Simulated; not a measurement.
# Hf15PbS32 (cell charge −1, with a compensating background) (cell with a defect): what the fields show

```
Pb Hf S
1.0
    -1.80293    9.36831   -5.77039
     1.80293   -9.36831   -5.77039
    -9.01466   -3.12277    5.77039
Pb Hf S
1 15 32
Cartesian
  -7.2117 -6.2455 0.0000
  -0.0049 0.0154 -5.7888
  -5.3889 -3.0883 0.0000
  -7.2068 -0.0154 -5.7520
  -7.2161 0.0081 -0.0070
  -9.0147 3.1228 0.0000
  -9.0103 -3.1309 -5.7634
  -1.8187 -3.1262 -5.7888
  -3.6059 0.0000 -5.7704
  -3.6059 0.0000 0.0000
  -5.3930 3.1262 -5.7520
  -5.4180 3.1224 -0.0070
  -5.4081 -3.1216 -5.7704
  -1.8036 3.1216 -5.7704
  -0.0199 -6.2800 -5.7704
  -3.5966 6.2459 -5.7634
  -5.4042 1.0383 -1.4601
  -7.2152 4.1514 -1.4611
  -3.6181 4.1496 -1.4706
  -3.5784 -2.0632 -1.4639
  -3.6496 -2.0740 -7.2364
  -3.6074 -8.3265 -1.4491
  -5.2421 -5.1022 -1.4993
  -9.0058 1.0500 -1.4611
  0.0035 -2.0839 -1.4589
  -0.1769 -1.9797 -7.2972
  -1.8053 1.0078 -1.4639
  -1.8316 1.0750 -7.2363
  -1.7759 -5.1878 -1.4508
  -7.2128 -2.1136 4.3195
  -7.2056 -2.0643 -1.4707
  -7.2171 -8.5230 -1.4993
  -7.0348 1.9797 -4.2435
  -7.2064 -3.9681 1.4993
  -5.3966 5.2187 -4.2997
  -5.3801 -1.0750 -4.3045
  -5.4064 -1.0078 1.4639
  -5.4123 -7.2844 -4.3115
  -7.2206 -4.1728 -4.3093
  -0.1667 -4.2661 -4.2711
  -1.8014 -1.0418 -4.3213
  -1.8075 -1.0383 -10.0806
  -3.5621 2.0740 -4.3044
  -1.8304 -7.3051 -4.3064
  -3.6329 -4.1805 -4.3195
  -9.0136 -1.0091 1.4508
  -9.0208 -1.0585 -4.2997
  -1.7995 5.2169 -4.3093
```

The program warned that a starting moment wasn't kept; spin-polarised, but the moments vanished.

Method: DFT PBE+D3(BJ), scalar-relativistic, plane waves, PAW.

Core electrons are frozen (PAW), and the valence fields are smoothed inside the atomic spheres.

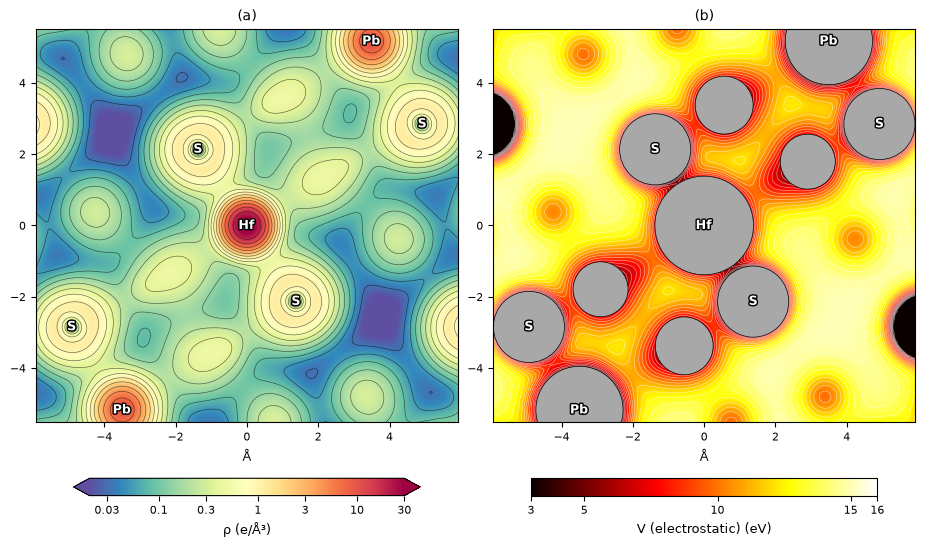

Figure 1. (a) valence pseudo-density; (b) electrostatic potential (local pseudopotential plus Hartree) felt by an electron on the (010) plane of the calculation cell. Grey discs cover the atomic cores in the potential map.

Question: Describe what can be read from this map.

Answer: Atoms in the plane: Pb, Hf and S. Pb–S (2.73 Å): the density is about 0.35 e/Å³ at the midpoint. Hf–S (2.54 Å): the density is about 0.46 e/Å³ at the midpoint. Between the atoms the lowest density in this plane is 0.01 e/Å³. Outside the cores the potential energy rises away from the atoms and is highest about 2.3 Å from the nearest atoms; its zero is arbitrary.

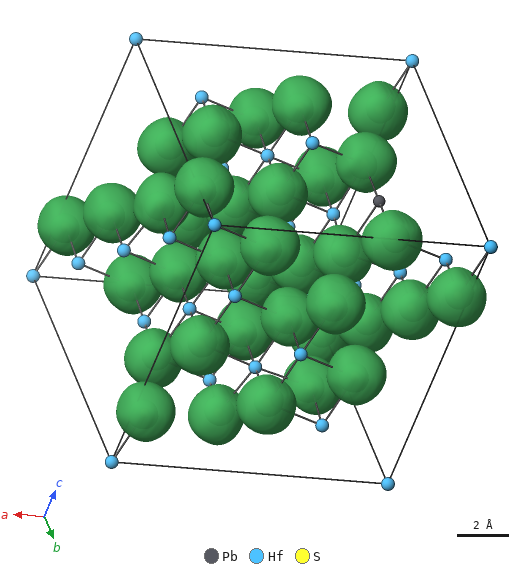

Figure 2. Isosurface of the electron localisation function at 0.75 (green), seen at an oblique angle. Only the valence region is drawn (cores and ρ < 0.01 e/Å³ removed). Sticks mark near contacts.

Question: Identify the bonds, lone pairs and shells in this picture.

Answer: At this value the surface marks out 32 regions wrapped around S (the valence shell of each), counted in one cell of 48 atoms. Any copies at cell faces, edges or corners count once. Profiles from the grid: Hf–S (2.51 Å): the ELF peaks at about 0.85 in the valence shell of S, 0.8 Å from its nucleus, and is about 0.40 at the midpoint. Pb–S (2.73 Å): the ELF peaks at about 0.80 in the valence shell of S, 0.8 Å from its nucleus, and drops to about 0.25 between the two atoms.

The PBE+D3(BJ) relaxation behind this (48 atoms in its input) took 4.7 min of wall time on 4 threads of Intel Xeon 6975P-C (Granite Rapids), with a peak memory of 6.9 GiB. The command was `dft run input.yaml --threads 4 --pin off --max-ram 10240MiB --backend cpu --events-out ev --progress --plain --runs-dir out`. The host was shared with other jobs. The program was a development build.
